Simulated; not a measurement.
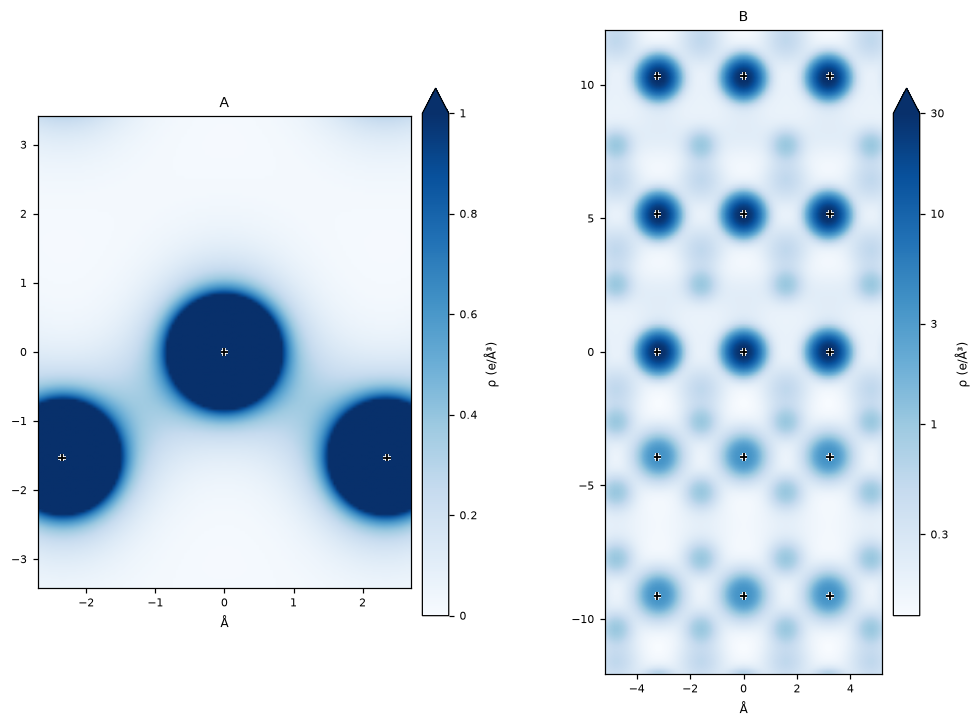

The valence charge density (pseudo) of 2 systems, each on a plane through atoms (crosses mark nuclei in the plane).

These are results of DFT PBE, scalar-relativistic, plane waves, PAW, not measurements.

System 1: Sn, the (010) plane of the conventional cell. Space group I4₁/amd; changed on purpose from its base cell (strain +0.000 along x and y, -0.080 along z, atoms carried along); computed pressure about 4 GPa in this cell.

```
CELL_PARAMETERS angstrom
3.32815 -3.32815 0.00000
3.32815 3.32815 0.00000
0.00000 0.00000 6.12379
ATOMIC_POSITIONS crystal
Sn 0.50000 0.50000 0.00000
Sn 0.00000 0.00000 0.50000
Sn 0.50000 0.00000 0.25000
Sn 0.00000 0.50000 0.75000
```

System 2: Hf3N2, the (010) plane of the conventional cell. Space group R-3m; a cell that goes back to a database of computed crystals (as listed there, or changed since), not necessarily the ambient phase.

### Which map belongs to which system?

Panel A is system 1, Sn: the plane holds Sn. Sn–Sn (2.81 Å): the density is about 0.37 e/Å³ at the midpoint. Panel B is system 2, Hf3N2: the plane holds Hf and N. Hf–Hf (3.23 Å): ρ at the midpoint is about 0.18 e/Å³.

Wall-clock times: PBE single point (2 atoms), 28 s on 2 threads of Intel Xeon at 2.5 GHz (Skylake/Cascade Lake); PBE cell relaxation (5 atoms), 2.3 min on 2 threads of AMD EPYC 7R43 (Zen 3). The times give a sense of scale, and aren't a controlled comparison. The hosts were shared, and the program was a development build.
